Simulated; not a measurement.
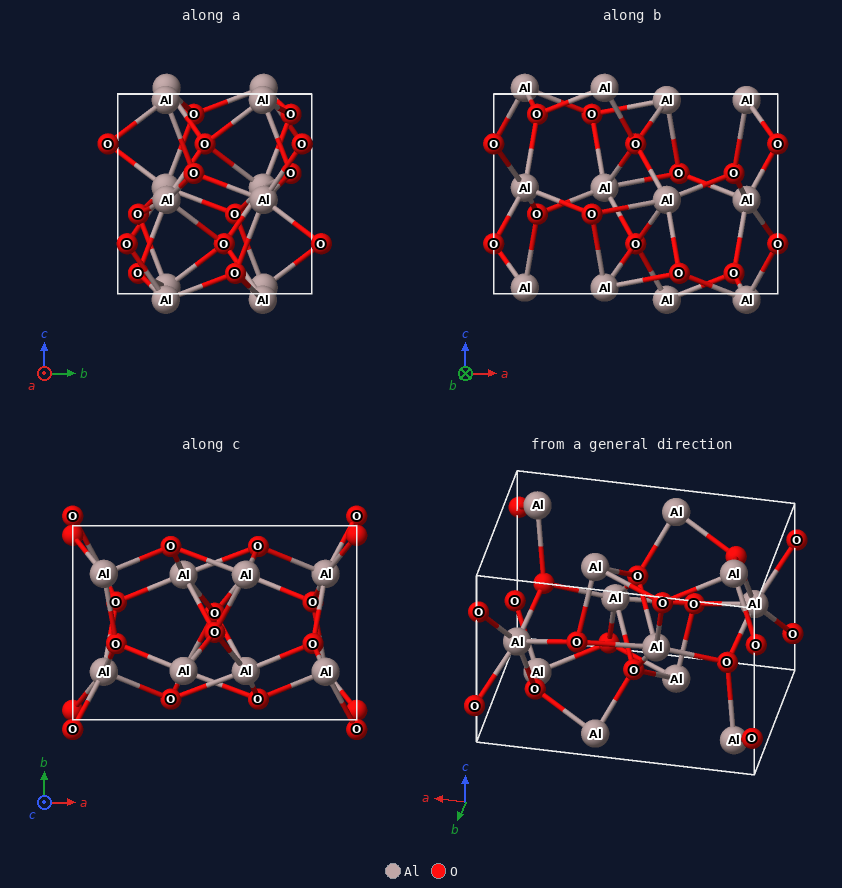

Ball-and-stick representation of a periodic structure, projected along the a axis, along the b axis, along the c axis and from a general direction. Thin lines show the conventional unit cell, with boundary atoms drawn in all their periodic places.

The box has a = 7.090 Å, b = 4.847 Å, c = 4.985 Å, α = 90.00°, β = 90.00°, γ = 90.00°.

Bonds shown: Al–O up to 2.38 Å (cut-off distances).

Determine the stoichiometry.

Al₂O₃. The cell holds 8 Al, 12 O, counting shared atoms by their share.

Determine the space group.

Pbcn (No. 60), with Al on 8d, O on 8d and O on 4c.

How many neighbours does O have, and of what kind?

Four Al at about 1.9 to 2.0 Å.

Is the bonded network molecular, chain-like, layered or three-dimensional?

The bonds build a three-dimensional framework.

The starting point was a structure listed in the Materials Project. Earlier steps of the study may have refined or changed the cell and positions. It was run through an electronic-structure code as a DFT input.

At this level of theory the cell isn't at rest (stretched, at -7 GPa), so its distances can differ from those at equilibrium, the more so the softer the solid.

A run of the calculation behind this (20 atoms in its input) needed 39 s on one thread of Arm Neoverse V2. The command was `dft run input.yaml --threads 1 --pin off --max-ram 2560MiB --backend cpu --events-out ev --progress --plain --runs-dir out`. The host was shared with other jobs. The program was a development build.
